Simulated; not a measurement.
# BN: a changed input and its effect

System: BN (2 atoms in the cell).
Method of run 1: DFT, PBE-D4, plane waves, PAW, no spin polarisation.

The structure derives from a Materials Project entry. The geometry comes from this level: PBE. Text and figures count atoms from 1; the logs count them from 0 in places.

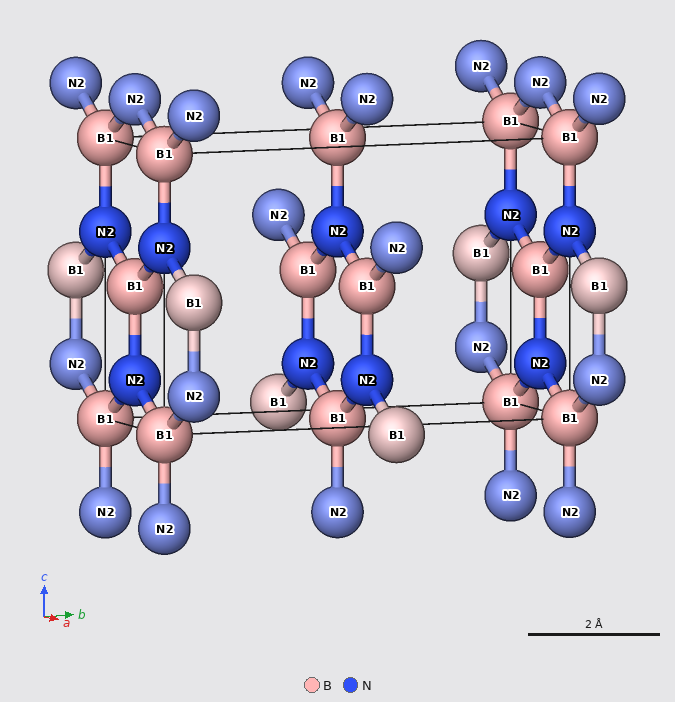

The structure as given in the input (ball-and-stick view of the cell 4 times as large as that of the calculation, set on its symmetry axes, seen slightly off an axis; neighbours outside the cell are drawn fainter; atoms are numbered from 1 in the order of the input).

## Input, run 1
```yaml
crystal:
  lattice:
    - [0.0, 3.3393983313, 2.1688414181]
    - [1.2538485156, 0.0, 2.1688414181]
    - [1.2538485156, 3.3393983313, 0.0]
  atoms:
    - { symbol: B, position: [0.0001069422, 0.0001069422, 0.9998930578] }
    - { symbol: "N", position: [0.6665930478, 0.6665930478, 0.3334069522] }
kpoints:
  mp_grid: { grid: [10, 10, 10] }
hamiltonian:
  xc: pbe
  dispersion: d4
scf:
  occupations: { method: fermi_dirac, width: 0.02 }
relax:
  f_tol: 0.005
  cell: {}
```

Command:
```bash
dft run input.yaml --threads 2 --pin off --max-ram 2211MiB --backend cpu --events-out ev --progress --plain --runs-dir out
```

Hardware: 2 threads of Arm Neoverse V2, 24 GiB of memory available, shared host.

## Output, shortened to warnings, some set-up lines, iterations and results (run 1)
```
Basis set: ecut = 420 eV, 353 PW (Γ), exchange–correlation on 54×36×48 points (8 copies of the dense FFT grid, shifted against one another)
Symmetry: 4 space group operations
k-points: 171 of 1000 (time reversal used)
Initial density: superposition of atomic densities (neutral atoms: chi_scale 0, normalization atom), corrected by the library's trained network
[...]
SCF iter   1: F=—  HF=-542.720503 eV  |F-HF|=—  |Δ(HF+E_count)|=         —  Δρ=1.60e-3  dr2=1.71e-4  ethr=1.77e-3  ⟨swp⟩=4.9  Hψ=9305  notcnv=0
SCF iter   2: F=—  HF=-542.721431 eV  |F-HF|=—  |Δ(HF+E_count)|=   9.28e-4  Δρ=8.33e-4  dr2=2.91e-5  ethr=2.14e-6  ⟨swp⟩=2.0  Hψ=4094  notcnv=0
SCF iter   3: F=—  HF=-542.721589 eV  |F-HF|=—  |Δ(HF+E_count)|=   1.58e-4  Δρ=4.28e-4  dr2=6.43e-6  ethr=3.64e-7  ⟨swp⟩=2.2  Hψ=2162  notcnv=0
SCF iter   4: F=—  HF=-542.721651 eV  |F-HF|=—  |Δ(HF+E_count)|=   6.20e-5  Δρ=4.69e-5  dr2=1.57e-7  ethr=8.04e-8  ⟨swp⟩=2.0  Hψ=2515  notcnv=0
SCF iter   5: F=-542.721651 eV  HF=-542.721651 eV  |F-HF|=2.41e-8  |Δ(HF+E_count)|=   2.81e-8  Δρ=1.86e-5  dr2=2.34e-8  ethr=1.97e-9  ⟨swp⟩=1.2  Hψ=1439  notcnv=0
[... 29 lines ...]
SCF iter   2: F=—  HF=-542.721849 eV  |F-HF|=—  |Δ(HF+E_count)|=   3.44e-6  Δρ=9.94e-6  dr2=4.84e-9  ethr=2.51e-10  ⟨swp⟩=2.4  Hψ=2034  notcnv=0
SCF iter   3: F=—  HF=-542.721849 eV  |F-HF|=—  |Δ(HF+E_count)|=   1.31e-8  Δρ=3.76e-6  dr2=1.56e-9  ethr=6.05e-11  ⟨swp⟩=2.2  Hψ=1984  notcnv=0
SCF iter   4: F=-542.721849 eV  HF=-542.721849 eV  |F-HF|=3.12e-11  |Δ(HF+E_count)|=  6.66e-11  Δρ=4.54e-7  dr2=1.54e-11  ethr=1.00e-12  ⟨swp⟩=4.2  Hψ=6227  notcnv=0
SCF 6 converged in 4 iterations: F = -542.721849 eV  dr2 = 1.54e-11
relax step   6: F+E_penalty+E_count = -542.72184941 eV  Δ(F+E_penalty+E_count) = +1.569e-4 eV  max|allowed force component| = 2.636e-4 eV/Å  Δτ_max = 0.0000 Å  P = -0.023 GPa …
basis re-selected at this cell: Δ(F+E_penalty+E_count) = +1.569e-4 eV, ΔP = -0.008 GPa vs the last step (what re-selecting the basis moved, of the pressure what is left beyond the Pulay correction that the steps carried, after the strain that the cell walked since its last selection, with what the …
SCF converged after 4 iterations
Free energy (F): -542.721849 eV
Harris-Foulkes:  -542.721849 eV  (|F-HF|=3.12e-11)
Internal energy: -542.721849 eV  (E = F + TS)
E sigma→0 (E₀):  -542.721849 eV
Fermi energy:    6.726125 eV
--- Per-component energies (eV) ---
  E_band       = -18.749579
  E_kinetic    = 183.299172
  E_local      = -344.092157  (includes V_loc(G=0)·N_el)
  E_nonlocal   = 57.797084
  E_hartree    = 110.721595
  E_xc         = -92.185378
  E_vxc        = -114.371910  (∫ρ·V_xc dr)
  E_paw        = -206.802377  (= ΣΔE_a)
  E_vpaw       = -22.825013  (= ΣTr[D̂ρ^β])
  E_aug_tail   = 0.000101  (compensation charges beyond the density's cutoff)
  E_ewald      = -251.137582
  E_disp       = -0.322306  (pairwise vdW)
  E_smearing   = -0.000000  (= −TS)
  E_closure    = -0.000000  (closes the sum)
  Σ components = -542.721849   (vs F -542.721849, Δ=0.00e0)
--- Forces (eV/Å), atoms counted from 1 ---
  atom   1  B      0.00000000     0.00000000     0.00026363
  atom   2  N      0.00000000    -0.00000000    -0.00026354
  max |Σ_I F_I| component: 9.45e-8 eV/Å
--- Stress (GPa, compression-positive) ---
       -0.025338       0.000000      -0.000000
        0.000000      -0.021644      -0.000000
       -0.000000      -0.000000      -0.022821
  P = ⅓ Tr σ = -0.0233 GPa (-0.233 kbar)
--- Relaxed structure (4 steps of the walk, 4 accepted, 2 SCFs on fresh bases) ---
  F+E_penalty+E_count = -542.72184941 eV   max|allowed force component| = 2.636e-4 eV/Å   (the final SCF, on the basis selected at the relaxed cell)
  cell:  # Å, volume = 17.9934 Å³
    - [1.7537551222734533e-18, 3.30684104115549, 2.1691960783133166]
    - [1.2542106376567768, 6.584848642277831e-19, 2.1691960783133166]
    - [1.2542106376567768, 3.30684104115549, -1.2139321095921744e-34]
  atoms:
    - { symbol: B, position: [0.00011452192374936583, 0.00011452192374947685, 0.9998854780762506] }
    - { symbol: N, position: [0.6665854680762504, 0.6665854680762506, 0.3334145319237495] }
```

For run 2 the input was changed thus:
```diff
-  xc: pbe
-  dispersion: d4
+  xc: r2scan
+  dispersion: rvv10
+output:
+  write_density: true
+  write_potential: true
+  elf: true
+  volumetric_format: npy
```

How does run 2 compare with run 1?

The total energies belong to different models, so their difference says nothing on which is more stable or more accurate. The volume per atom goes from 9.00 to 8.91 Å³. The functional changes from PBE to r2SCAN. The SCF takes 20 iterations over all geometry steps against 27. The default cutoff goes from 420 to 500 eV with the change. On the same kind of shared host run 2 took about 3.2 times as long.

## Output, shortened to warnings, some set-up lines, iterations and results (run 2)
```
Basis set: ecut = 500 eV, 471 PW (Γ), exchange–correlation on 144×96×120 points (64 copies of the dense FFT grid, shifted against one another)
Symmetry: 4 space group operations
k-points: 171 of 1000 (time reversal used)
Initial density: superposition of atomic densities (neutral atoms: chi_scale 0, normalization atom), corrected by the library's trained network
[...]
SCF iter   1: F=—  HF=-543.699239 eV  |F-HF|=—  |Δ(HF+E_count)|=         —  Δρ=7.95e-3  dr2=8.14e-3  dr2_τ=3.36e-1  ethr=1.77e-3  ⟨swp⟩=5.3  Hψ=9666  notcnv=0
SCF iter   2: F=—  HF=-543.764841 eV  |F-HF|=—  |Δ(HF+E_count)|=   6.56e-2  Δρ=5.11e-3  dr2=2.22e-3  dr2_τ=1.03e-4  ethr=1.02e-4  ⟨swp⟩=2.2  Hψ=4135  notcnv=0
SCF iter   3: F=—  HF=-543.764615 eV  |F-HF|=—  |Δ(HF+E_count)|=   2.26e-4  Δρ=8.43e-4  dr2=7.95e-5  dr2_τ=3.54e-5  ethr=2.78e-5  ⟨swp⟩=3.0  Hψ=2732  notcnv=0
SCF iter   4: F=—  HF=-543.764611 eV  |F-HF|=—  |Δ(HF+E_count)|=   4.54e-6  Δρ=2.87e-4  dr2=1.19e-5  dr2_τ=1.25e-6  ethr=9.94e-7  ⟨swp⟩=2.4  Hψ=2037  notcnv=0
SCF iter   5: F=—  HF=-543.764608 eV  |F-HF|=—  |Δ(HF+E_count)|=   2.53e-6  Δρ=1.01e-4  dr2=1.19e-6  dr2_τ=9.57e-8  ethr=1.48e-7  ⟨swp⟩=2.1  Hψ=2016  notcnv=0
[... 18 lines ...]
SCF iter   3: F=—  HF=-543.765702 eV  |F-HF|=—  |Δ(HF+E_count)|=   7.50e-8  Δρ=1.05e-5  dr2=8.50e-9  dr2_τ=3.10e-9  ethr=5.10e-10  ⟨swp⟩=2.2  Hψ=2037  notcnv=0
SCF iter   4: F=—  HF=-543.765702 eV  |F-HF|=—  |Δ(HF+E_count)|=   3.35e-9  Δρ=6.39e-7  dr2=3.21e-11  dr2_τ=7.13e-12  ethr=1.06e-10  ⟨swp⟩=2.7  Hψ=2070  notcnv=0
SCF iter   5: F=-543.765702 eV  HF=-543.765702 eV  |F-HF|=2.05e-12  |Δ(HF+E_count)|=  5.66e-11  Δρ=1.40e-7  dr2=8.97e-13  dr2_τ=4.08e-13  ethr=1.00e-12  ⟨swp⟩=5.9  Hψ=5157  …
SCF 4 converged in 5 iterations: F = -543.765702 eV  dr2 = 8.97e-13
relax step   4: F+E_penalty+E_count = -543.76570173 eV  Δ(F+E_penalty+E_count) = +9.807e-5 eV  max|allowed force component| = 9.021e-4 eV/Å  Δτ_max = 0.0000 Å  P = +0.028 GPa …
basis re-selected at this cell: Δ(F+E_penalty+E_count) = +9.807e-5 eV, ΔP = -0.003 GPa vs the last step (what re-selecting the basis moved, of the pressure what is left beyond the Pulay correction that the steps carried, after the strain that the cell walked since its last selection, with what the …
SCF converged after 5 iterations
Free energy (F): -543.765702 eV
Harris-Foulkes:  -543.765702 eV  (|F-HF|=2.05e-12)
Internal energy: -543.765702 eV  (E = F + TS)
E sigma→0 (E₀):  -543.765702 eV
Fermi energy:    6.765562 eV
--- Per-component energies (eV) ---
  E_band       = -23.136953
  E_kinetic    = 183.638938
  E_local      = -341.837933  (includes V_loc(G=0)·N_el)
  E_nonlocal   = 57.058761
  E_hartree    = 110.193568
  E_xc         = -90.669670
  E_vxc        = -126.080012  (∫ρ·V_xc dr)
  E_paw        = -209.831066  (= ΣΔE_a)
  E_vpaw       = -23.514913  (= ΣTr[D̂ρ^β])
  E_aug_tail   = 0.000014  (compensation charges beyond the density's cutoff)
  E_vtau       = 7.211062  (kinetic-family band-sum trace: ∫τ·v_τ [+ j·A + Jᵃ·Aᵃ] dr)
  E_ewald      = -252.270307
  E_core_change = -0.048007  (= ΣΔE_core)
  E_smearing   = -0.000000  (= −TS)
  E_closure    = 0.000000  (closes the sum)
  Σ components = -543.765702   (vs F -543.765702, Δ=0.00e0)
--- Forces (eV/Å), atoms counted from 1 ---
  atom   1  B     -0.00000000     0.00000000     0.00090246
  atom   2  N      0.00000000    -0.00000000    -0.00090175
  max |Σ_I F_I| component: 7.11e-7 eV/Å
--- Stress (GPa, compression-positive) ---
        0.044894      -0.000000       0.000000
       -0.000000       0.002323      -0.000000
        0.000000      -0.000000       0.036603
  P = ⅓ Tr σ = 0.0279 GPa (0.279 kbar)
--- Relaxed structure (3 steps of the walk, 3 accepted, 1 SCFs on fresh bases) ---
  F+E_penalty+E_count = -543.76570173 eV   max|allowed force component| = 9.021e-4 eV/Å   (the final SCF, on the basis selected at the relaxed cell)
  cell:  # Å, volume = 17.8220 Å³
    - [3.010957743716694e-18, 3.2928550384375406, 2.163276217942872]
    - [1.2509583997749167, 1.1305284733803828e-18, 2.163276217942872]
    - [1.2509583997749167, 3.2928550384375406, -8.20789694661318e-34]
  atoms:
    - { symbol: B, position: [0.00011384434286656786, 0.00011384434286656786, 0.9998861556571335] }
[...]
```

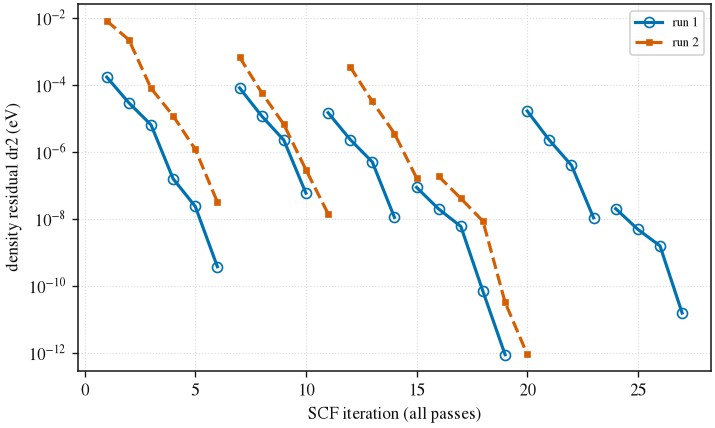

Convergence of the two runs: density residual dr2 against the SCF iteration. A break in a curve parts two SCF passes. Run 1 takes 27 iterations in all, and run 2 takes 20.

## The two runs side by side

| quantity | run 1 | run 2 |
| --- | --- | --- |
| outcome | converged | converged |
| free energy per atom (eV) | −271.3609 | −271.8829 |
| pressure (GPa) | −0.02 | 0.03 |
| volume per atom (Å³) | 9.00 | 8.91 |
| largest force (eV/Å) | 0.000 | 0.001 |
| SCF iterations | 27 | 20 |
| irreducible k-points | 171 | 171 |
| gap on the mesh (eV) | – | 3.99 |
| wall time (shared host) | 8.1 s | 26 s |
